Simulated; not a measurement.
# What a change does: single-point calculation on HfO2

System: HfO2 (Pmn2₁, 6 atoms in the cell).
Method of run 1: DFT PBE, scalar-relativistic, plane waves, PAW, no spin polarisation.

The structure derives from a Materials Project entry. Text and figures count atoms from 1; the logs count them from 0 in places.

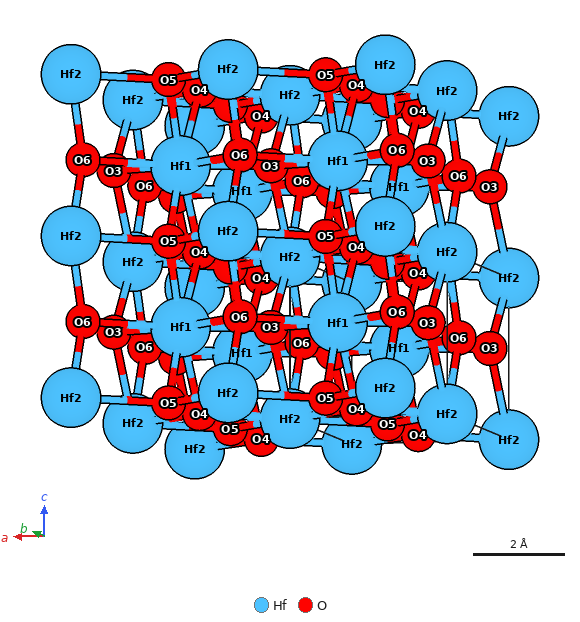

Figure 1. The structure (ball-and-stick view of the cell of the calculation, set on other vectors, repeated 2 × 2 × 2, seen at an oblique angle; atoms are numbered from 1 in the order of the input). An atom can appear more than once, as a periodic image.

## Input, run 1
```yaml
crystal:
  lattice:
    - [3.6043047991, 0.0, 0.0]
    - [0.0, 3.6043047991, 0.0]
    - [0.0, 0.0, 5.2639673039]
  atoms:
    - { symbol: Hf, position: [0.5, 0.498739485, 0.5] }
    - { symbol: Hf, position: [0.0, -0.001260515, 0.0] }
    - { symbol: O, position: [0.0, 0.5138723007, 0.6932520932] }
    - { symbol: O, position: [0.5, 0.0138723007, 0.8067479068] }
    - { symbol: O, position: [0.5, 0.0001902538, 0.3067479068] }
    - { symbol: O, position: [0.0, 0.5001902538, 0.1932520932] }
basis:
  ecutwfc: 420
kpoints:
  mp_grid: { grid: [6, 6, 4] }
hamiltonian:
  xc: pbe
scf:
  occupations: { method: gaussian, width: 0.05 }
output:
  forces: true
  stress: true
  eigenvalues: true
```

Launched with:
```bash
dft run input.yaml --threads 2 --pin off --max-ram 5120MiB --backend cpu --events-out ev --progress --plain --runs-dir out
```

Hardware: 2 threads of Arm Neoverse V2, 24 GiB of memory available, shared host.

## Output, shortened to warnings, some set-up lines, iterations and results (run 1)
```
Basis set: ecut = 420 eV, 1321 PW (Γ), exchange–correlation on 50×50×72 points (8 copies of the dense FFT grid, shifted against one another)
Symmetry: 4 space group operations
k-points: 48 of 144 (time reversal used)
Initial density: superposition of atomic densities (neutral atoms: chi_scale 0, normalization atom), corrected by the library's trained network
[...]
SCF iter   1: F=—  HF=-33723.038287 eV  |F-HF|=—  |Δ(HF+E_count)|=         —  Δρ=3.05e-3  dr2=1.63e-3  ethr=1.77e-3  ⟨swp⟩=5.7  Hψ=7055  notcnv=0
SCF iter   2: F=—  HF=-33723.039400 eV  |F-HF|=—  |Δ(HF+E_count)|=   1.11e-3  Δρ=1.63e-3  dr2=5.65e-4  ethr=2.14e-6  ⟨swp⟩=2.5  Hψ=4322  notcnv=0
SCF iter   3: F=—  HF=-33723.039850 eV  |F-HF|=—  |Δ(HF+E_count)|=   4.51e-4  Δρ=4.31e-4  dr2=9.77e-5  ethr=7.43e-7  ⟨swp⟩=2.0  Hψ=3505  notcnv=0
SCF iter   4: F=—  HF=-33723.039704 eV  |F-HF|=—  |Δ(HF+E_count)|=   1.46e-4  Δρ=1.42e-4  dr2=1.20e-5  ethr=1.29e-7  ⟨swp⟩=2.0  Hψ=3496  notcnv=0
SCF iter   5: F=—  HF=-33723.039712 eV  |F-HF|=—  |Δ(HF+E_count)|=   7.99e-6  Δρ=6.20e-5  dr2=3.09e-6  ethr=1.57e-8  ⟨swp⟩=2.2  Hψ=3403  notcnv=0
SCF iter   6: F=—  HF=-33723.039715 eV  |F-HF|=—  |Δ(HF+E_count)|=   2.55e-6  Δρ=2.52e-5  dr2=5.20e-7  ethr=4.06e-9  ⟨swp⟩=2.5  Hψ=3678  notcnv=0
SCF iter   7: F=-33723.039715 eV  HF=-33723.039715 eV  |F-HF|=8.43e-8  |Δ(HF+E_count)|=   3.22e-7  Δρ=1.42e-5  dr2=9.56e-8  ethr=1.32e-10  ⟨swp⟩=5.8  Hψ=9836  notcnv=0
SCF 1 converged in 7 iterations: F = -33723.039715 eV  dr2 = 9.56e-8
SCF converged after 7 iterations
Free energy (F): -33723.039715 eV
Harris-Foulkes:  -33723.039715 eV  (|F-HF|=8.43e-8)
Internal energy: -33723.039715 eV  (E = F + TS)
E sigma→0 (E₀):  -33723.039715 eV
Fermi energy:    16.693556 eV
--- Per-component energies (eV) ---
  E_band       = 29.808780
  E_kinetic    = 1541.962382
  E_local      = -11845.056641  (includes V_loc(G=0)·N_el)
  E_nonlocal   = -2294.345690
  E_hartree    = 5413.602662
  E_xc         = -895.062984
  E_vxc        = -908.940334  (∫ρ·V_xc dr)
  E_paw        = -14485.892601  (= ΣΔE_a)
  E_vpaw       = 2708.995649  (= ΣTr[D̂ρ^β])
  E_aug_tail   = 0.010026  (compensation charges beyond the density's cutoff)
  E_ewald      = -11158.256869
  E_smearing   = -0.000000  (= −TS)
  E_closure    = -0.000000  (closes the sum)
  Σ components = -33723.039715   (vs F -33723.039715, Δ=0.00e0)
--- Forces (eV/Å), atoms counted from 1 ---
  atom   1  Hf    -0.00000000     0.00270674    -0.00269444
  atom   2  Hf     0.00000000     0.00270674     0.00269444
  atom   3  O     -0.00000000    -0.00267794    -0.01494109
  atom   4  O      0.00000000    -0.00267794     0.01494109
  atom   5  O     -0.00000000    -0.00003899    -0.00552503
  atom   6  O      0.00000000    -0.00003899     0.00552503
  max |Σ_I F_I| component: 2.04e-5 eV/Å
--- Stress (GPa, compression-positive) ---
       -0.046671       0.000000       0.000000
        0.000000       0.159284       0.000000
        0.000000       0.000000      -0.006121
  P = ⅓ Tr σ = 0.0355 GPa (0.355 kbar)
```

For run 2 the input was changed thus:
```diff
+  max_iter: 100
+magnetization:
+  spin_polarized: true
+  initial_magnetization: 40
```

What does this change do to the results?

The energy is the same within 0.01 meV per atom. With spin allowed, the absolute moment of the cell comes to 0.00 μB. The SCF takes 13 iterations against 7. On the same kind of shared host run 2 took about 6.2 times as long. The two runs start from different initial densities, which also moves the count.

## Output, shortened to warnings, some set-up lines, iterations and results (run 2)
```
Warning: where an SCF of this run starts from atoms to list the orders of its open shells, Hf (sites 0, 1, from 0) starts with 2.00 μB on its 5d shell, in the place of the 6.67 μB that the deck gives it: its open shells can hold no more by Hund's first rule. To start from spheres of the given moment, type scf.initial_density.shell_occupations: []
Warning: where an SCF of this run starts from atoms to list the orders of its open shells, O (sites 2, 3, 4, 5, from 0) starts with 2.00 μB on its 2p shell, in the place of the 6.67 μB that the deck gives it: its open shells can hold no more by Hund's first rule. To start from spheres of the given moment, type scf.initial_density.shell_occupations: []
WARN: the starting moments were not kept: the SCF closed with an absolute magnetisation of 5.2e-6 μB, where they sum to 40 μB in size (6 sites). That is at most 0.1 of that sum. Measured as dr2_m measures the in/out step, that magnetisation stands 4.3e-12 eV from none, at or under the dr2_threshold of 1.0e-7 eV: it is no larger than a step whose dr2_m would equal this threshold. The system may …
Basis set: ecut = 420 eV, 1321 PW (Γ), exchange–correlation on 50×50×72 points (8 copies of the dense FFT grid, shifted against one another)
Symmetry: 4 space group operations
k-points: 48 of 144 (time reversal used)
Initial density: superposition of atomic densities (chi_scale 0.1, normalization cell, long waves kept (reshape's long-wave potential 0.00 eV rms))
[...]
SCF iter   1: F=—  HF=-33372.364442 eV  |F-HF|=—  |Δ(HF+E_count)|=         —  Δρ=5.98e-1 (↑2.83e-1 ↓5.98e-1)  dr2=9.17e1  dr2_m=1.02e2  M=40.000 μB ∫|m|=40.000 μB  β_m=0.30  …
SCF iter   2: F=—  HF=-33763.043699 eV  |F-HF|=—  |Δ(HF+E_count)|=         —  Δρ=3.04e-1 (↑2.57e-1 ↓3.04e-1)  dr2=3.78e1  dr2_m=4.00e1  M=0.012 μB ∫|m|=1.379 μB  β_m=0.30  …
SCF iter   3: F=—  HF=-33718.691072 eV  |F-HF|=—  |Δ(HF+E_count)|=    4.44e1  Δρ=2.05e-1 (↑1.55e-1 ↓2.05e-1)  dr2=5.62e0  dr2_m=1.90e1  M=0.000 μB ∫|m|=0.839 μB  β_m=0.43  …
SCF iter   4: F=—  HF=-33720.121046 eV  |F-HF|=—  |Δ(HF+E_count)|=    1.43e0  Δρ=7.65e-2 (↑5.80e-2 ↓7.65e-2)  dr2=9.84e-1  dr2_m=2.69e0  M=0.000 μB ∫|m|=0.379 μB  β_m=0.65  …
SCF iter   5: F=—  HF=-33723.146918 eV  |F-HF|=—  |Δ(HF+E_count)|=    3.03e0  Δρ=1.08e-2 (↑1.08e-2 ↓8.27e-3)  dr2=1.86e-1  dr2_m=3.67e-3  M=0.000 μB ∫|m|=0.064 μB  β_m=0.54  …
SCF iter   6: F=—  HF=-33723.036176 eV  |F-HF|=—  |Δ(HF+E_count)|=   1.11e-1  Δρ=7.70e-3 (↑7.70e-3 ↓4.76e-3)  dr2=8.32e-2  dr2_m=2.87e-3  M=0.000 μB ∫|m|=0.047 μB  β_m=0.77  …
SCF iter   7: F=—  HF=-33723.045228 eV  |F-HF|=—  |Δ(HF+E_count)|=   9.05e-3  Δρ=1.23e-3 (↑1.23e-3 ↓1.19e-3)  dr2=2.23e-3  dr2_m=1.44e-5  M=0.000 μB ∫|m|=0.005 μB  β_m=0.78  …
SCF iter   8: F=—  HF=-33723.039738 eV  |F-HF|=—  |Δ(HF+E_count)|=   5.49e-3  Δρ=5.64e-4 (↑5.16e-4 ↓5.64e-4)  dr2=5.74e-4  dr2_m=1.96e-6  M=0.000 μB ∫|m|=0.001 μB  β_m=0.89  …
SCF iter   9: F=—  HF=-33723.039734 eV  |F-HF|=—  |Δ(HF+E_count)|=   3.91e-6  Δρ=8.19e-5 (↑8.19e-5 ↓7.23e-5)  dr2=1.43e-5  dr2_m=2.23e-7  M=0.000 μB ∫|m|=0.000 μB  β_m=0.94  …
SCF iter  10: F=—  HF=-33723.039714 eV  |F-HF|=—  |Δ(HF+E_count)|=   2.02e-5  Δρ=2.18e-5 (↑2.18e-5 ↓2.02e-5)  dr2=1.24e-6  dr2_m=1.58e-9  M=0.000 μB ∫|m|=0.000 μB  β_m=0.97  …
SCF iter  11: F=—  HF=-33723.039715 eV  |F-HF|=—  |Δ(HF+E_count)|=   9.75e-7  Δρ=6.39e-6 (↑6.12e-6 ↓6.39e-6)  dr2=7.67e-8  dr2_m=3.25e-10  M=0.000 μB ∫|m|=0.000 μB  β_m=0.88  …
SCF iter  12: F=—  HF=-33723.039715 eV  |F-HF|=—  |Δ(HF+E_count)|=   2.34e-8  Δρ=2.55e-6 (↑2.44e-6 ↓2.55e-6)  dr2=1.32e-8  dr2_m=8.09e-11  M=0.000 μB ∫|m|=0.000 μB  β_m=0.84  …
SCF iter  13: F=-33723.039715 eV  HF=-33723.039715 eV  |F-HF|=2.18e-10  |Δ(HF+E_count)|=   2.78e-9  Δρ=4.54e-7 (↑3.30e-7 ↓4.54e-7)  dr2=3.02e-10  dr2_m=1.64e-11  M=0.000 μB …
SCF 1 converged in 13 iterations: F = -33723.039715 eV  dr2 = 3.02e-10
WARN: the starting moments were not kept: the SCF closed with an absolute magnetisation of 5.2e-6 μB, where they sum to 40 μB in size (6 sites). That is at most 0.1 of that sum. Measured as dr2_m measures the in/out step, that magnetisation stands 4.3e-12 eV from none, at or under the dr2_threshold …
SCF converged after 13 iterations
Magnetization: 0.0000 μB (38.0000 up, 38.0000 down)
Absolute magnetization: 0.0000 μB (∫|ρ↑−ρ↓|, with the PAW one-centre terms)
Spin contamination: 0.0000 ħ² per cell (⟨S²⟩ above its minimum at these occupations)
Per-site moments (μB) at R_I (Å): [(-1.711909601997394e-7, 0.8517677933664699), (-1.7119096120664724e-7, 0.8517677933664701), (6.412172370210965e-7, 0.8539419525836577), (6.412172372570731e-7, 0.8539419525836575), (6.423691857481724e-7, 0.8517677933664699), (6.423691855006829e-7, …
Free energy (F): -33723.039715 eV
Harris-Foulkes:  -33723.039715 eV  (|F-HF|=2.18e-10)
Internal energy: -33723.039715 eV  (E = F + TS)
E sigma→0 (E₀):  -33723.039715 eV
Fermi energy:    16.693637 eV
--- Per-component energies (eV) ---
  E_band       = 29.816018
  E_kinetic    = 1541.961835
  E_local      = -11845.054301  (includes V_loc(G=0)·N_el)
  E_nonlocal   = -2294.349545
  E_hartree    = 5413.599749
  E_xc         = -895.062756
[...]
```

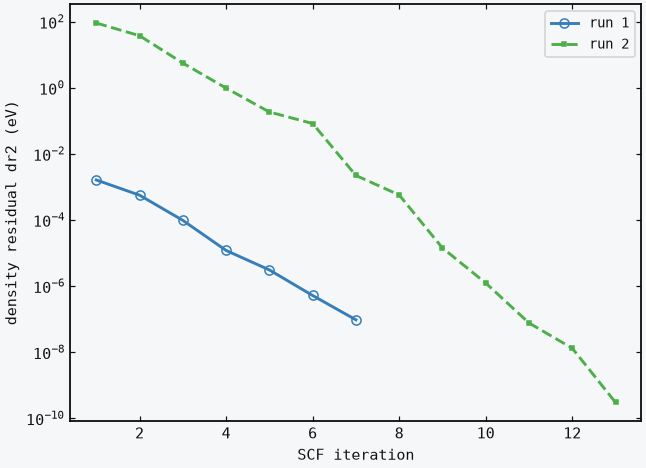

Figure 2. Convergence of the two runs: density residual dr2 against the SCF iteration. Run 1 takes 7 iterations in all, and run 2 takes 13.

## The two runs side by side

```csv
quantity,run 1,run 2
outcome,converged,converged
free energy per atom (eV),−5620.5066,−5620.5066
gap on the mesh (eV),4.67,4.67
pressure (GPa),0.04,0.03
largest force (eV/Å),0.015,0.015
SCF iterations,7,13
irreducible k-points,48,48
plane waves at Γ,1321,1321
net moment of the cell (μB),–,0.00
absolute moment of the cell (μB),–,0.00
wall time (shared host),6 s,37 s
```

For run 1: Spin–orbit coupling is left out, which matters for Hf. For run 2: The input was spoiled on purpose: a spin that needn't suit the system (`magnetization`). It hardly changed the energy here: the run converged to that of the sound run within 1 meV per atom. Warnings: starting moments were lost or changed.
